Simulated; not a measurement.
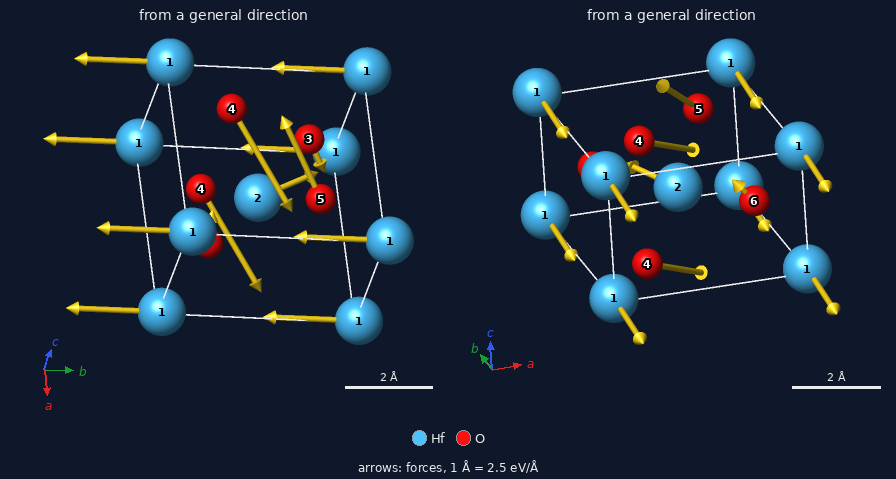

Structure drawing (spheres-only), viewed from two general directions. The simulation cell is outlined; an atom on or near a face, edge or corner is repeated at each equivalent position. The arrows are the computed forces on the atoms.

System: HfO2. All computed values are from the program, DFT r2SCAN, scalar-relativistic, plane waves, PAW. Settings: an energy cutoff of 500 eV, k-grid 6×6×8, Gaussian smearing of 0.05 eV, no spin polarisation.

Question: Is the structure at a minimum of the energy?

Answer: No. The atoms still feel forces of up to about 6.2 eV/Å, far above a usual threshold of 0.01 to 0.03 eV/Å.

Question: Which atom is pushed hardest?

Answer: O4, about 6.2 eV/Å.

Question: Mean force by element?

Answer: Mean magnitudes: about Hf 3.7 eV/Å, O 3.5 eV/Å.

Provenance: a structure listed in the Materials Project. The cell was then strained or its atoms displaced on purpose. The program was used for an electronic-structure calculation on it.

Run time: the r2SCAN single point behind this (6 atoms in its input) took 46 s of wall time on 2 threads of Intel Xeon Platinum 8259CL (Skylake/Cascade Lake), with a peak memory of 0.79 GiB. The host was shared, so the time is rough. The program was a development build.
